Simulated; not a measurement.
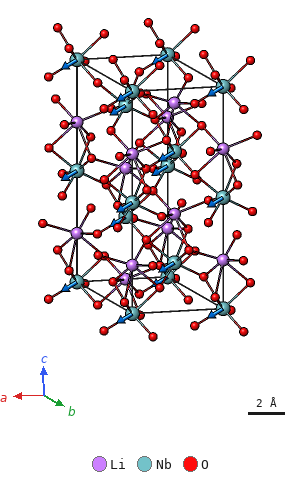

Energy scan for crystalline LiNbO₃ (R3c), in which the whole Nb sublattice is shifted rigidly, towards the nearest copy of atom 5 (O) at 1.884 Å, all else fixed. The picture shows the reference cell. The blue arrows give the direction of positive displacement. Style: ball-and-stick. Shown: the conventional cell (3 times the calculation's cell), repeated 1 × 1 × 1 with one cell outlined, from a free direction. Lengths and directions refer to the drawn axes.

Computed with DFT PBE, scalar-relativistic, plane waves, PAW. Set-up: plane-wave cutoff 420 eV; k-point mesh 6 × 6 × 6; occupations gaussian; smearing width 0.05 eV; no spin polarisation. Energies (free energies at the smearing named) are counted from the relaxed crystal.

```
CELL_PARAMETERS angstrom
2.59484 1.49813 4.67218
-2.59484 1.49813 4.67218
0.00000 -2.99627 4.67218
ATOMIC_POSITIONS crystal
Li 0.28163 0.28163 0.28163
Li 0.78163 0.78163 0.78163
Nb 0.00042 0.00042 0.00042
Nb 0.50042 0.50042 0.50042
O 0.11059 0.35797 0.72107
O 0.72107 0.11059 0.35797
O 0.35797 0.72107 0.11059
O 0.22107 0.85797 0.61059
O 0.85797 0.61059 0.22107
O 0.61059 0.22107 0.85797
```

Give the energy at each point (the displacement: −0.100, −0.075, −0.050, 0.000, 0.025, 0.050, 0.075, 0.100 Å).

```
displacement (Å)  ΔE (meV/cell)
          −0.100          111.5
          −0.075           66.6
          −0.050           31.4
           0.000            0.0
           0.025            9.5
           0.050           40.2
           0.075           96.0
           0.100          180.8
```

The lowest computed point lies at the displacement 0.00 Å (0.0 meV/cell). The end points stand at 111.5 meV/cell (−0.10 Å) and 180.8 meV/cell (0.10 Å). A fit over the points gives a curvature at zero of about 29 eV/Å² per cell. The well is lopsided: at ±0.100 Å the energy is 1.6 times higher on the positive side. At the highest point the shortest interatomic distance is 1.78 Å, against 1.88 Å in the reference. The distortion takes the space group from R3c to P1.

As a plot:

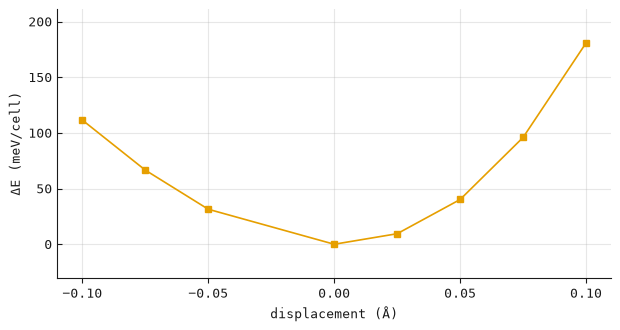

Cost: 8 of the runs behind this (PBE single point; inputs of 10 atoms) took 14 to 67 s of wall time each (median 47 s), on 2 threads of Intel Xeon at 2.5 GHz (Skylake/Cascade Lake). Launch command: `dft run input.yaml --threads 2 --pin off --max-ram 5120MiB --backend cpu --events-out ev --progress --plain --runs-dir out`. The hosts were shared, so the times are rough. The program was a development build.
